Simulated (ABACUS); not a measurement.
# NiI2 (R-3m) in ABACUS: reference runs

Aim: a first look at NiI2 with PBEsol, on the cell as given and on a disturbed one.

Everything below comes from runs of ABACUS 3.10.1. Logs are shortened: lines on timing, memory, paths and dates and some standing lists are left out, and cuts for length are marked.

## Step 1: The structure

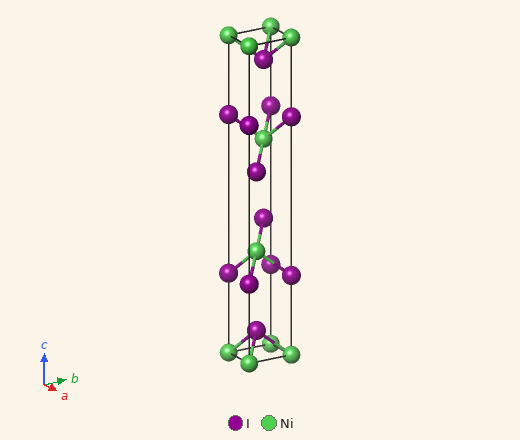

The structure, seen slightly off an axis (iodine purple, nickel green).

## Step 2: Single point, PBEsol, collinear spin, ferromagnetic start

File INPUT:

```
INPUT_PARAMETERS
suffix              NiI2
calculation         scf
basis_type          pw
pseudo_dir          ./
symmetry            1
dft_functional      pbesol
ecutwfc             98
pseudo_rcut         7
nspin               2
nbands              21
ks_solver           dav
smearing_method     fd
smearing_sigma      0.00367493
scf_thr             1e-08
scf_nmax            100
mixing_type         broyden
mixing_beta         0.4
cal_force           1
cal_stress          1
kpar                4
```

File STRU:

```
ATOMIC_SPECIES
I 126.9045 I.upf
Ni 58.6934 Ni.upf

LATTICE_CONSTANT
1.8897261246

LATTICE_VECTORS
1.9460000000 1.1235236238 6.5446666667
-1.9460000000 1.1235236238 6.5446666667
0.0000000000 -2.2470472477 6.5446666667

ATOMIC_POSITIONS
Direct

I
0.0
2
0.7500000000 0.7500000000 0.7500000000 1 1 1 mag 0
0.2500000000 0.2500000000 0.2500000000 1 1 1 mag 0

Ni
0.0
1
0.0000000000 0.0000000000 0.0000000000 1 1 1 mag 1
```

File KPT:

```
K_POINTS
0
Gamma
8 8 8 0 0 0
```

Potentials or basis: PseudoDojo NC SR 0.4.1 PBEsol standard, plane waves.

Started as:

```sh
OMP_NUM_THREADS=1 mpirun -np 4 abacus > log
```

running log:

```text
ABACUS v3.10.1

               Atomic-orbital Based Ab-initio Computation at UStc

 ------------------------------------------------------------------------------------

 READING GENERAL INFORMATION
                           global_out_dir = OUT.NiI2/
                           global_in_card = INPUT
                               pseudo_dir = ./
                              orbital_dir =
                                    DSIZE = 4
                                    GSIZE = 1
[... 5 lines left out ...]

 READING ATOM TYPE 1
                               atom label = I
                      L=0, number of zeta = 1
                      L=1, number of zeta = 1
                      L=2, number of zeta = 1
             number of atom for this type = 2
               magnetization of element 1 = 0

 READING ATOM TYPE 2
                               atom label = Ni
                      L=0, number of zeta = 1
                      L=1, number of zeta = 1
                      L=2, number of zeta = 1
             number of atom for this type = 1
               magnetization of element 2 = 1

                        TOTAL ATOM NUMBER = 3
DIRECT COORDINATES
    atom                   x                   y                   z     mag                  vx                  vy                  vz
taud_I1            0.7500000000        0.7500000000        0.7500000000  0.0000        0.0000000000        0.0000000000        0.0000000000
taud_I2            0.2500000000        0.2500000000        0.2500000000  0.0000        0.0000000000        0.0000000000        0.0000000000
taud_Ni1            0.0000000000        0.0000000000        0.0000000000  1.0000        0.0000000000        0.0000000000        0.0000000000

                          Volume (Bohr^3) = 579.376
                             Volume (A^3) = 85.8545

 Lattice vectors: (Cartesian coordinate: in unit of a_0)
               +1.946            +1.12352            +6.54467
               -1.946            +1.12352            +6.54467
                   +0            -2.24705            +6.54467
 Reciprocal vectors: (Cartesian coordinate: in unit of 2 pi/a_0)
            +0.256937           +0.148343          +0.0509321
            -0.256937           +0.148343          +0.0509321
                   +0           -0.296686          +0.0509321
 The esolver type has been set to : ksdft_pw

                PAO radial cut off (Bohr) = 7

 Read in pseudopotential file is I.upf
                     pseudopotential type = NC
          exchange-correlation functional = PBESOL
                 nonlocal core correction = 1
                        valence electrons = 7
                                     lmax = 2
                           number of zeta = 2
[... 7 lines left out ...]
                PAO radial cut off (Bohr) = 7

 Read in pseudopotential file is Ni.upf
                     pseudopotential type = NC
          exchange-correlation functional = PBESOL
                 nonlocal core correction = 1
                        valence electrons = 18
                                     lmax = 2
                           number of zeta = 4
                     number of projectors = 6
                           L of projector = 0
                           L of projector = 0
                           L of projector = 1
                           L of projector = 1
                           L of projector = 2
                           L of projector = 2
     initial pseudo atomic orbital number = 18
 The readin total magnetization is 1

 SETUP THE ELECTRONS NUMBER
             electron number of element I = 7
       total electron number of element I = 14
            electron number of element Ni = 18
      total electron number of element Ni = 18
            AUTOSET number of electrons:  = 32
                           occupied bands = 16
                                   NBANDS = 21
                                   NLOCAL = 27

%%%%%%%%%%%%%%%%%%%%%%%%%%%%%%%%%%%%%%%%%%%%%%%%%%%%%%%%%%%%%%%%%%%%%%%%%%%%%%%%%%%%%%%%%%%%%%%%%%%%%%%%%%
 Warning: the number of valence electrons in pseudopotential > 10 for Ni: [Ar] 3d8 4s2
 Pseudopotentials with additional electrons can yield (more) accurate outcomes, but may be less efficient.
 If you're confident that your chosen pseudopotential is appropriate, you can safely ignore this warning.
%%%%%%%%%%%%%%%%%%%%%%%%%%%%%%%%%%%%%%%%%%%%%%%%%%%%%%%%%%%%%%%%%%%%%%%%%%%%%%%%%%%%%%%%%%%%%%%%%%%%%%%%%%

 SETUP THE PLANE WAVE BASIS
 energy cutoff for charge/potential (unit:Ry) = 392
            fft grid for charge/potential = [ 90, 90, 90 ]
                        fft grid division = [ 1, 1, 1 ]
        big fft grid for charge/potential = [ 90, 90, 90 ]
                                     nbxx = 729000
                                     nrxx = 729000

 SETUP PLANE WAVES FOR CHARGE/POTENTIAL
                    number of plane waves = 75827
                         number of sticks = 2885

 PARALLEL PW FOR CHARGE/POTENTIAL
     PROC   COLUMNS(POT)             PW
        1           2885          75827
 --------------- sum -------------------
        1           2885          75827
                            number of |g| = 5349
                                  max |g| = 35.4533
                                  min |g| = 0

----------- Double Check Mixing Parameters Begin ------------
mixing_type: broyden
mixing_beta: 0.4
mixing_gg0: 1
mixing_gg0_min: 0.1
mixing_beta_mag: 1.6
mixing_gg0_mag: 0
mixing_ndim: 8
----------- Double Check Mixing Parameters End ------------

 LATTICE VECTORS: (CARTESIAN COORDINATE: IN UNIT OF A0)
               +1.946            +1.12352            +6.54467
               -1.946            +1.12352            +6.54467
                   +0            -2.24705            +6.54467
                       right hand lattice = 1
                                   NORM_A = 6.91967
                                   NORM_B = 6.91967
                                   NORM_C = 6.91967
                           ALPHA (DEGREE) = 32.6669
                           BETA  (DEGREE) = 32.6669
                           GAMMA (DEGREE) = 32.6669

 The lattice vectors have been changed (STRU_SIMPLE.cif)

(for optimal symmetric configuration:)
                             BRAVAIS TYPE = 7
                     BRAVAIS LATTICE NAME = 07. Rhombohedral (Trigonal) cell
                                    ibrav = 7
                                    IBRAV = 7
                                  BRAVAIS = TRIGONAL (RHOMBOEDRIC) CELL
                       LATTICE CONSTANT A = 6.91967
                               COS(ALPHA) = 0.841823
Original cell was already a primitive cell.
                        ROTATION MATRICES = 12
              PURE POINT GROUP OPERATIONS = 12
                   SPACE GROUP OPERATIONS = 12
                                       C2 = 3
                                       C3 = 2
                                       C4 = 0
                                       C6 = 0
                                       S1 = 3
                                       S3 = 0
                                       S4 = 0
                                       S6 = 2
                              POINT GROUP = D_3d
                                       C2 = 3
                                       C3 = 2
                                       C4 = 0
                                       C6 = 0
                                       S1 = 3
                                       S3 = 0
                                       S4 = 0
                                       S6 = 2
               POINT GROUP IN SPACE GROUP = D_3d

 SETUP K-POINTS
                                    nspin = 2
                   Input type of k points = Monkhorst-Pack(Gamma)
                                   nkstot = 512
                       right hand lattice = 1
(for reciprocal lattice: )
                             BRAVAIS TYPE = 7
                     BRAVAIS LATTICE NAME = 07. Rhombohedral (Trigonal) cell
                                    ibrav = 7
                       right hand lattice = 1
(for k-lattice: )
                             BRAVAIS TYPE = 7
                     BRAVAIS LATTICE NAME = 07. Rhombohedral (Trigonal) cell
                                    ibrav = 7
                       right hand lattice = 1
                        ROTATION MATRICES = 12
                               nkstot_ibz = 65
K-POINTS REDUCTION ACCORDING TO SYMMETRY
     IBZ    DIRECT_X    DIRECT_Y    DIRECT_Z  WEIGHT  ibz2bz
       1  0.00000000  0.00000000  0.00000000  0.0020       0
       2  0.12500000  0.00000000  0.00000000  0.0117       1
       3  0.25000000  0.00000000  0.00000000  0.0117       2
       4  0.37500000  0.00000000  0.00000000  0.0117       3
       5  0.50000000  0.00000000  0.00000000  0.0059       4
       6  0.12500000  0.12500000  0.00000000  0.0117       9
[... 22 lines left out ...]
      29  0.25000000  0.25000000  0.12500000  0.0117      82
      30  0.37500000  0.25000000  0.12500000  0.0234      83
[... 35 further k points ...]

                               nkstot now = 65
[... K-POINTS DIRECT COORDINATES: 65 rows ...]

           k-point number in this process = 17
       minimum distributed K point number = 16
[... stars of the k points ...]
                             nks(nspin=2) = 34
                          nkstot(nspin=2) = 130

[... K-POINTS CARTESIAN COORDINATES: 34 rows ...]

[... K-POINTS DIRECT COORDINATES: 34 rows ...]

 SETUP PLANE WAVES FOR WAVE FUNCTIONS
     energy cutoff for wavefunc (unit:Ry) = 98
              fft grid for wave functions = [ 90, 90, 90 ]
                    number of plane waves = 11105
                         number of sticks = 797

 PARALLEL PW FOR WAVE FUNCTIONS
     PROC   COLUMNS(POT)             PW
        1            797          11105
 --------------- sum -------------------
        1            797          11105

 SETUP NONLOCAL PSEUDOPOTENTIALS IN PLANE WAVE BASIS
 I non-local projectors:
 projector 1 L=0
 projector 2 L=0
 projector 3 L=1
 projector 4 L=1
 projector 5 L=2
 projector 6 L=2
 Ni non-local projectors:
 projector 1 L=0
 projector 2 L=0
 projector 3 L=1
 projector 4 L=1
 projector 5 L=2
 projector 6 L=2
      TOTAL NUMBER OF NONLOCAL PROJECTORS = 54

 Init Non-Local PseudoPotential table :
 Init Non-Local-Pseudopotential done.

                                     npwx = 9527

 Make real space PAO into reciprocal space.
       max mesh points in Pseudopotential = 701
     dq(describe PAO in reciprocal space) = 0.01
                                    max q = 1192

 number of pseudo atomic orbitals for I is 2
WARNING: norm of atomic wavefunction # 1 of atomic type I is 0.999992, renormalized
WARNING: norm of atomic wavefunction # 2 of atomic type I is 0.999442, renormalized

 number of pseudo atomic orbitals for Ni is 4
WARNING: norm of atomic wavefunction # 3 of atomic type Ni is 0.999993, renormalized
WARNING: norm of atomic wavefunction # 4 of atomic type Ni is 0.997817, renormalized

 -------------------------------------------
 SELF-CONSISTENT
 -------------------------------------------

                                 init_chg = atomic

 PW ALGORITHM --------------- ION=   1  ELEC=   1--------------------------------

          total magnetism (Bohr mag/cell) = 0.365371
       absolute magnetism (Bohr mag/cell) = 0.378993
                        nelec for spin up = 16.1827
                      nelec for spin down = 15.8173
[... 209 lines left out ...]
 Density error is 5.34759165653e-09
                          Error Threshold = 2.62861315139e-10
----------------------------------------------------------
     Energy           Rydberg                 eV
----------------------------------------------------------
 E_KohnSham     -387.1157705788      -5266.9802655326
 E_KS(sigma->0) -387.1154689822      -5266.9761620999
 E_Harris       -387.1154099624      -5266.9753590947
 E_band         -35.0325893219       -476.6428304724
 E_one_elec     -349.6459983488      -4757.1778604421
 E_Hartree      185.7386455174       2527.1039178390
 E_xc           -58.2277483654       -792.2291594790
 E_Ewald        -164.9800661888      -2244.6689565851
 E_entropy(-TS) -0.0006031933        -0.0082068653
 E_descf        0.0000000000         0.0000000000
 E_exx          0.0000000000         0.0000000000
 E_Fermi        0.4781758860         6.5059166955
----------------------------------------------------------

 charge density convergence is achieved
 final etot is -5266.9802655 eV
 EFERMI = 6.5059166955 eV

 STATE ENERGY(eV) AND OCCUPATIONS    NSPIN == 2
SPIN UP :
 1/17 kpoint (Cartesian) = 0.0000 0.0000 0.0000 (9483 pws)
       1       -95.7311     0.00195312
       2       -56.2381     0.00195312
       3       -56.1907     0.00195312
       4       -56.1907     0.00195312
       5       -7.03582     0.00195312
       6       -6.03720     0.00195312
[... 128 lines left out ...]
      20        12.5174    7.14472e-55
      21        13.4920    2.44878e-63

[... levels at 28 further k points ...]

------------------------------------------------------------------------------------------
 TOTAL-FORCE (eV/Angstrom)
------------------------------------------------------------------------------------------
                        I1         0.0000000000         0.0000000000        -1.0066327801
                        I2         0.0000000000         0.0000000000         1.0066327801
                       Ni1         0.0000000000         0.0000000000         0.0000000000
------------------------------------------------------------------------------------------

----------------------------------------------------------------
 TOTAL-STRESS (KBAR)
----------------------------------------------------------------
       -25.3240589325         0.0000000000         0.0000000000
         0.0000000000       -25.3240589330        -0.0000000001
         0.0000000000        -0.0000000001       -49.3032306036
----------------------------------------------------------------
 TOTAL-PRESSURE: -33.317116 KBAR

 --------------------------------------------
 !FINAL_ETOT_IS -5266.9802655325602245 eV
 --------------------------------------------
```

Wall time 6.7 min (4 MPI ranks of Intel Xeon 6975P-C (Granite Rapids), shared host); peak memory 2 GiB.

Results:

| Quantity | Value |
| --- | --- |
| Free energy | -5266.9803 eV |
| Pressure | -3.3 GPa |
| Largest force | 1.007 eV/Å |
| Band gap on the k mesh | none (metal or under the smearing width) |
| Net moment | -1.92 μB per cell |
| Absolute moment | 1.98 μB per cell |

Forces in eV/Å, atoms in the order of the input:
```
I    0.000  0.000 -1.007
I    0.000  0.000  1.007
Ni   0.000  0.000  0.000
```

Stress tensor (GPa, compression positive):
```
-2.53  0.00  0.00
 0.00 -2.53  0.00
 0.00  0.00 -4.93
```

Caveat: semilocal functionals often make such compounds metallic where correlation or magnetic order opens a gap, which also shifts bond lengths; forces of over 1 eV/Å show positions far from the minimum, so gaps and moduli don't describe the material at rest. The run has no spin-orbit coupling, so splittings on I are missing.

## Step 3: Single point, PBEsol, collinear spin, ferromagnetic start (atoms moved at random, drawn with an rms of 0.05 Å)

INPUT is that of step 2.

File STRU:

```
ATOMIC_SPECIES
I 126.9045 I.upf
Ni 58.6934 Ni.upf

LATTICE_CONSTANT
1.8897261246

LATTICE_VECTORS
1.9460000000 1.1235236238 6.5446666667
-1.9460000000 1.1235236238 6.5446666667
0.0000000000 -2.2470472477 6.5446666667

ATOMIC_POSITIONS
Direct

I
0.0
2
0.7545150000 0.7521530000 0.7358600000 1 1 1 mag 0
0.2432910000 0.2566880000 0.2493930000 1 1 1 mag 0

Ni
0.0
1
-0.0097040000 0.0102480000 -0.0027830000 1 1 1 mag 1
```

KPT is that of step 2.

Potentials or basis: PseudoDojo NC SR 0.4.1 PBEsol standard, plane waves.

Started as:

```sh
OMP_NUM_THREADS=1 mpirun -np 4 abacus > log
```

Run time: 28 min. Hardware: 4 MPI ranks of Intel Xeon 6975P-C (Granite Rapids), shared host; peak memory 3.2 GiB.

The run converged. Its results:

```yaml
Free_energy: -5267.0202 eV
Pressure: -3.0 GPa
Largest_force: 0.907 eV/Å
Band_gap_on_the_k_mesh: none (metal or under the smearing width)
Net_moment: -1.92 μB per cell
Absolute_moment: 1.98 μB per cell
```

Forces on the atoms (eV/Å):
```
I   -0.062 -0.050 -0.858
I   -0.015  0.010  0.907
Ni   0.077  0.040 -0.049
```

Stress tensor (GPa, compression positive):
```
-2.32  0.00 -0.11
 0.00 -2.32 -0.14
-0.11 -0.14 -4.33
```

Levels at points of the mesh, in eV from the Fermi level:
Spin up:
```
           k point  band 12  band 13  band 14  band 15  band 16  band 17  band 18  band 19
(0.00, 0.00, 0.00)    -1.16    -0.63    -0.50    -0.45     0.84     0.87     3.57     4.46
(0.50, 0.00, 0.00)    -1.90    -1.27    -0.98    -0.94     0.33     0.55     3.49     4.67
(0.00, 0.50, 0.00)    -1.90    -1.27    -0.98    -0.95     0.35     0.53     3.49     4.67
(0.50, 0.50, 0.00)    -2.16    -1.32    -0.98    -0.96     0.82     0.94     2.29     4.47
(0.00, 0.00, 0.50)    -1.90    -1.26    -0.98    -0.96     0.36     0.52     3.48     4.68
(0.50, 0.00, 0.50)    -2.17    -1.32    -0.98    -0.95     0.83     0.92     2.30     4.45
(0.00, 0.50, 0.50)    -2.17    -1.31    -0.98    -0.94     0.85     0.90     2.31     4.43
(0.50, 0.50, 0.50)    -1.18    -1.07    -0.70    -0.62     0.96     1.01     4.77     5.03
```
Spin down:
```
           k point  band 13  band 14  band 15  band 16  band 17  band 18  band 19  band 20  band 21
(0.00, 0.00, 0.00)    -0.86    -0.73    -0.68    -0.10    -0.08     3.39     4.34     6.29     6.35
(0.50, 0.00, 0.00)    -2.10    -1.89    -1.75    -1.08    -0.56     3.23     4.51     6.35     6.71
(0.00, 0.50, 0.00)    -2.08    -1.89    -1.76    -1.05    -0.57     3.23     4.51     6.48     6.62
(0.50, 0.50, 0.00)    -2.20    -1.89    -1.78    -0.20    -0.17     2.06     4.34     5.03     6.29
(0.00, 0.00, 0.50)    -2.08    -1.90    -1.76    -1.02    -0.58     3.22     4.51     6.55     6.57
(0.50, 0.00, 0.50)    -2.20    -1.89    -1.78    -0.20    -0.18     2.07     4.33     5.03     6.27
(0.00, 0.50, 0.50)    -2.21    -1.88    -1.77    -0.20    -0.18     2.08     4.30     5.04     6.26
(0.50, 0.50, 0.50)    -1.81    -0.93    -0.86     0.05     0.10     4.66     4.81     6.60     6.67
```

Caveat: semilocal functionals often make such compounds metallic where correlation or magnetic order opens a gap, which also shifts bond lengths.
